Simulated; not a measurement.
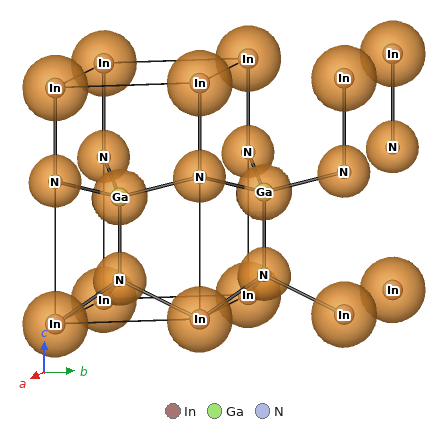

*InGaN2. Isosurface of the valence charge density (pseudo) at 1.5 e/Å³ (orange), seen slightly off an axis. Sticks mark near contacts.*

Space group P3m1; a cell that goes back to a database of computed crystals (as listed there, or changed since), not necessarily the ambient phase; computed pressure about −8 GPa in this cell.

All numbers below come from Kohn-Sham DFT of a periodic cell, PBEsol, built-in PAW.

**Which contacts does the surface bridge?**

At this value the density breaks into separate islands; it holds about 60 % of the electrons treated as valence (semicore included). It bridges none of the near contacts. It is pinched off along the sampled Ga–N (1.95 Å), In–N (2.14 Å), Ga–N (2.06 Å) and In–N (2.21 Å) contacts. On the grid the lowest density along these lines, outside the cores, is 0.72 e/Å³ (Ga–N, 1.95 Å), 0.61 e/Å³ (In–N, 2.14 Å), 0.58 e/Å³ (Ga–N, 2.06 Å) and 0.53 e/Å³ (In–N, 2.21 Å).

A run of the PBEsol single point behind this (4 atoms in its input) took 8.6 s of wall time on one thread of Intel Xeon at 2.3 GHz, with a peak memory of 0.44 GiB. The host was shared with other jobs. The program was a development build.
